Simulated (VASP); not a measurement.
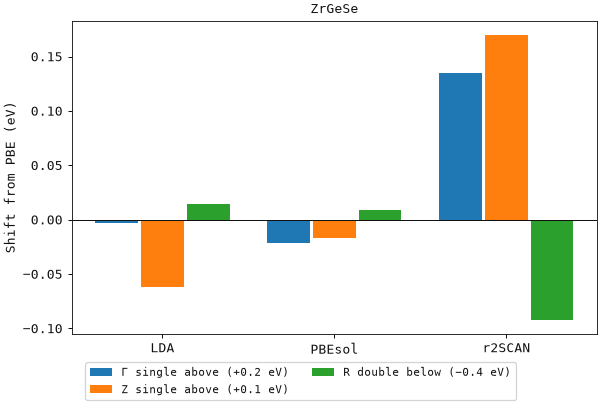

Levels near the Fermi level of ZrGeSe, space group P4/nmm, 6 atoms in the cell (a = 3.682 Å, c = 8.274 Å (tetragonal axes)), a metal, by four methods on one cell, as shifts from PBE. Each level is counted from the Fermi level of its run and named by k point, degeneracy (spin aside) and side; the legend gives its PBE energy. The cell is at 5 GPa in PBE.

> Which method departs most from PBE, and how?

r2SCAN: it moves Γ single above by +0.13 eV, Z single above by +0.17 eV and R double below by −0.09 eV. At these levels the other methods stay within 0.06 eV of PBE.

```csv
method,Γ single above (eV),Z single above (eV),R double below (eV)
LDA,0.16,0.02,−0.40
PBE,0.16,0.08,−0.41
PBEsol,0.14,0.06,−0.40
r2SCAN,0.30,0.25,−0.50
```

Settings. LDA: VASP PAW LDA potentials, release 64 (Zr_sv, Ge_d, Se), 10×10×6 k mesh, 520 eV cutoff, Methfessel-Paxton smearing of 0.1 eV (VASP 6.6.1). PBE: VASP PAW PBE potentials, release 64 (Zr_sv, Ge_d, Se), 10×10×6 k mesh, 520 eV cutoff, Methfessel-Paxton smearing of 0.1 eV (VASP). PBEsol: VASP PAW PBE potentials, release 64 (Zr_sv, Ge_d, Se), 10×10×6 k mesh, 520 eV cutoff, Methfessel-Paxton smearing of 0.1 eV (VASP 6.6.1). r2SCAN: VASP PAW PBE potentials, release 64 (Zr_sv, Ge_d, Se), 10×10×6 k mesh, 520 eV cutoff, Methfessel-Paxton smearing of 0.1 eV (VASP). No run carries moments or holds spin-orbit coupling.

Spin-orbit coupling is left out, which matters for Se. PBEsol and r2SCAN: the PAW data sets were made with another functional. The Fermi levels are those of this mesh and smearing.

Wall-clock times with 6 atoms in the input: PBEsol band structure, 2.1 min on 4 MPI ranks; PBE band structure, 3.8 min on 2 MPI ranks; LDA band structure, 3.9 min on 2 MPI ranks; r2SCAN band structure, 14 min on 2 MPI ranks. They ran on Intel Xeon 6975P-C (Granite Rapids). Launch command of the longest: `mpirun -np 2 vasp_std > vasp.out`. The times give a sense of scale, and aren't a controlled comparison. The hosts were shared with other jobs, which can slow a run.
